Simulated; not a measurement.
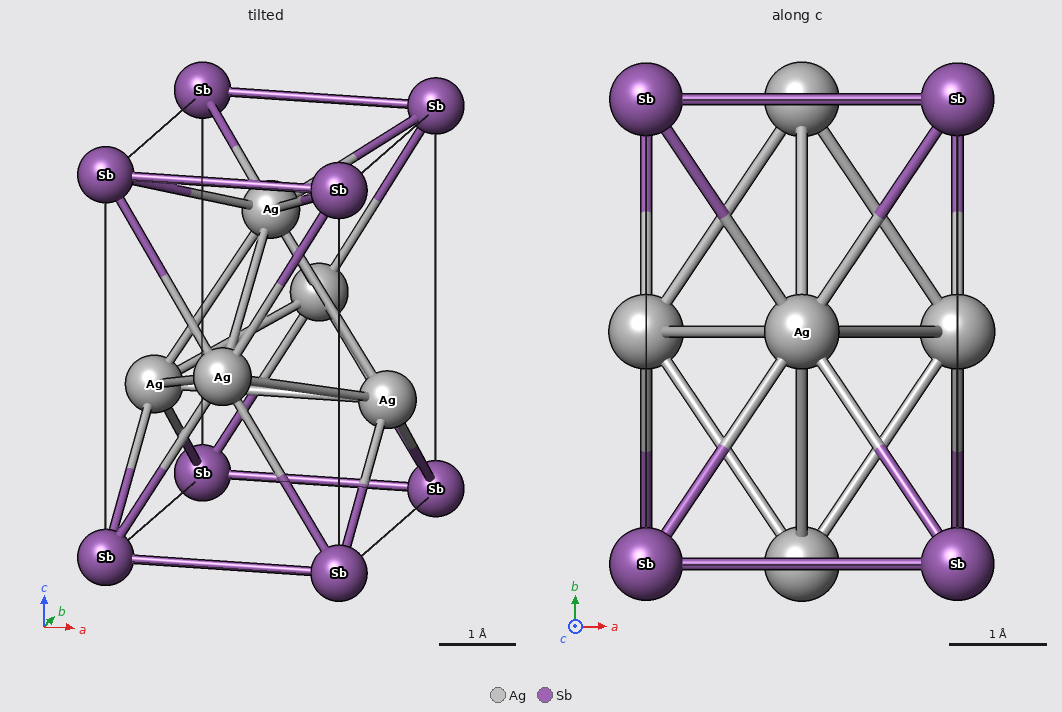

Drawn in the ball-and-stick manner and seen slightly off an axis and along the c axis. The lines enclose the conventional unit cell; boundary atoms appear with their images. Cell: a = 3.22 Å, b = 4.80 Å, c = 5.24 Å, α = 90.00°, β = 90.00°, γ = 90.00°.

The initial geometry was a structure as deposited in the Crystallography Open Database. Earlier steps of the study, as a rule a relaxation of our own, may have changed the cell and positions, so they can lie some per cent off the listed ones. The program was used for an electronic-structure calculation on it.

**Caption:**

The material is Ag₃Sb. Its lattice is primitive orthorhombic, its space group Pmm2 (No. 25). In the cell are 3 Ag, 1 Sb, which makes 1 formula unit. Coordination numbers (contacts within bonding distance): Ag 12 and Sb 12.

Electronic-structure method: unnamed code, DFT PBE, scalar-relativistic, plane waves, PAW. Parameters: a kinetic-energy cutoff of 420 eV, k-mesh 12×8×6, Gaussian smearing of 0.05 eV, no spin polarisation.

**Is it conducting or gapped at this level?**

No gap: in this calculation bands cross the Fermi level.

**How charged are the atoms, by the Bader scheme?**

Ag -0.04 e; Sb +0.12 e.

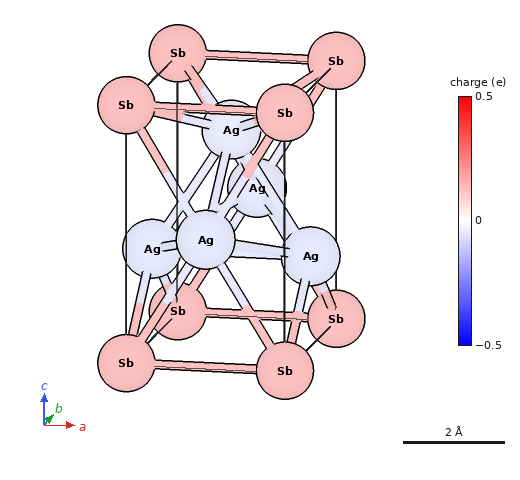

The atoms coloured by those charges. The run's cell of 4 atoms is drawn.

**Does the calculation find this structure at rest?**

Yes. All forces vanish to within 0.01 eV/Å. The pressure is 0.0 GPa, close to zero.

Time and hardware: the PBE single point behind this (4 atoms in its input) took 2.8 min on 2 threads of Arm Neoverse V1, with a peak memory of 1.1 GiB. The command was `dft run input.yaml --threads 2 --pin off --max-ram 2662MiB --backend cpu --events-out ev --progress --plain --runs-dir out`. The host was shared, so the time is rough. The program was a development build.
